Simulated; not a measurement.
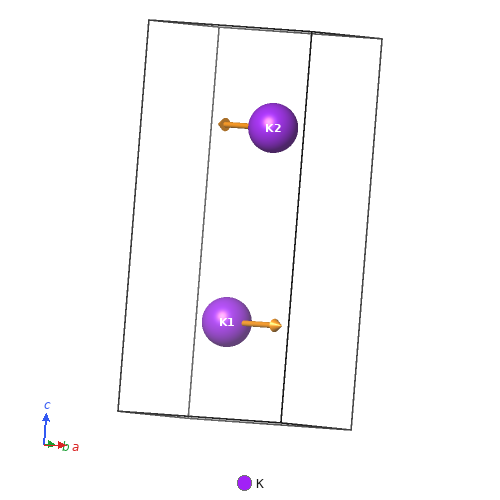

The system is K (P6_3/mmc, No. 194; 2 atoms in the cell); the picture shows the reference structure; orange arrows give the pattern of the mode. The energy is mapped over a normal mode and a strain (zone-centre modes of the 2-atom cell of this scan) (x along [1 0 0], y along [1 2 0], z along [0 0 1] of the conventional cell). First axis: amplitude of mode 4 (32 cm⁻¹), largest displacement in the unstrained cell. Second axis: normal strain along x. Nothing is relaxed (the pattern is fixed in fractional coordinates). The grid has 5 × 5 points; 15 points were computed and 10 follow by symmetry. Points are written as (first, second). Energies are in meV per cell, from the lowest grid point. All numbers below come from DFT PBEsol, scalar-relativistic, plane waves, PAW. Settings: cutoff 420 eV, k-mesh 12×12×6 in the order of the run's cell vectors, gaussian smearing 0.15 eV, no spin polarisation.

Its coordinates:

```yaml
crystal:
  lattice:
    - [4.64980, 0.00000, 0.00000]
    - [-2.32490, 4.02685, 0.00000]
    - [0.00000, 0.00000, 7.60444]
  atoms:
    - { symbol: K, position: [0.33333, 0.66667, 0.25000] }
    - { symbol: K, position: [0.66667, 0.33333, 0.75000] }
```

The input of one point:

```yaml
crystal:
  lattice:
    - [4.6498036974, 0.0, 0.0]
    - [-2.3249018487, 4.0268481246, 0.0]
    - [0.0, 0.0, 7.6044378776]
  atoms:
    - { symbol: K, position: [0.3333333333, 0.6666666667, 0.25] }
    - { symbol: K, position: [0.6666666667, 0.3333333333, 0.75] }
basis:
  ecutwfc: 420
kpoints:
  mp_grid: { grid: [12, 12, 6] }
hamiltonian:
  xc: pbesol
scf:
  occupations: { method: gaussian, width: 0.15 }
output:
  forces: true
  stress: true
  eigenvalues: true
  write_density: true
  write_potential: true
  elf: true
  volumetric_format: npy
```

Range: amplitude of mode 4 (32 cm⁻¹), largest displacement in the unstrained cell from −0.70 to 0.70 Å; normal strain along x from −7.0 to 7.0 %.

What landscape does the calculation give?

Answer. The lowest grid point is at (0.00 Å, 0.0 %). No other kind of well shows on this grid. The highest grid point, (−0.70 Å, 7.0 %), lies 78 meV above the lowest.

```csv
"second ↓, first →",−0.70,−0.35,0.00,0.35,0.70
7.0,78,33,13,33,78
3.5,63,22,3,22,63
0.0,53,17,0,17,53
−3.5,51,19,4,19,51
−7.0,58,30,17,30,58
```

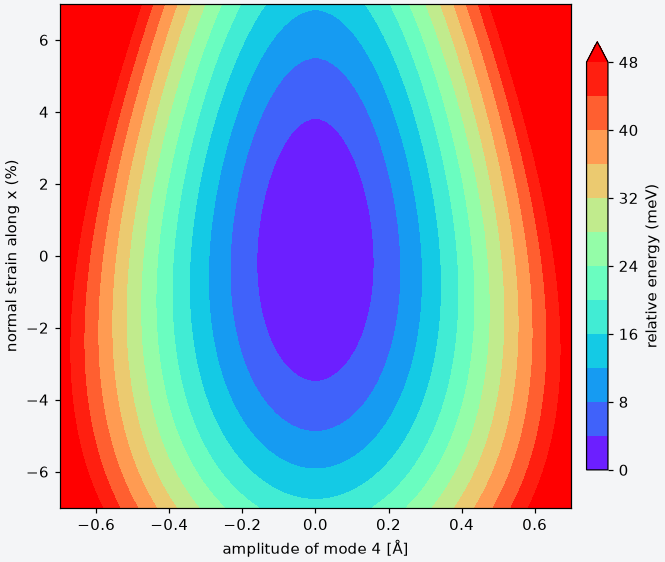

The picture shows filled contours, one colour for all values above the top of the scale. Between grid points the surface is interpolated.

Each point was launched as `dft run input.yaml --threads 1 --pin off --max-ram 2048MiB --backend cpu --events-out ev --progress --plain --runs-dir out`. Time for the 15 points that were run: 4.6 min on 1 thread of Arm Neoverse V2, on a shared host.
